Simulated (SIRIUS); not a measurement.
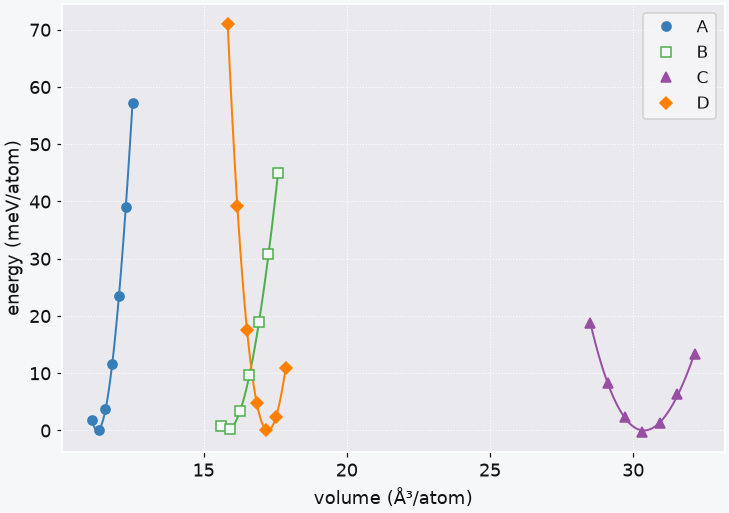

The figure shows the energy against volume, with one curve for each element, for Al, Au, Cu and Pb (all in space group Fm-3m (No. 225)). The labels are replaced by letters.

Method: all-electron LAPW DFT, no spin polarisation; energies at scaled volumes of the given cell, shape and fractions fixed, counted from the fit's minimum, third-order Birch-Murnaghan fit (SIRIUS 7.12.0). Level: PBE with D3(BJ).

```
       setting                 value
   occupations           Fermi–Dirac
smearing width               0.05 eV
    potentials  all electron FP LAPW
```

Which letter stands for which compound?

A: Cu; B: Al; C: Pb; D: Au.

Limits of the calculation: spin-orbit coupling left out, heavy elements (Pb, Au).

Timing: 4 timed runs behind this (PBE+D3(BJ) equation of state) needed 87 s to 4.8 min of wall time each, on one thread of various AMD EPYC and Arm Neoverse processors. The hosts were shared with other jobs, which can slow a run.
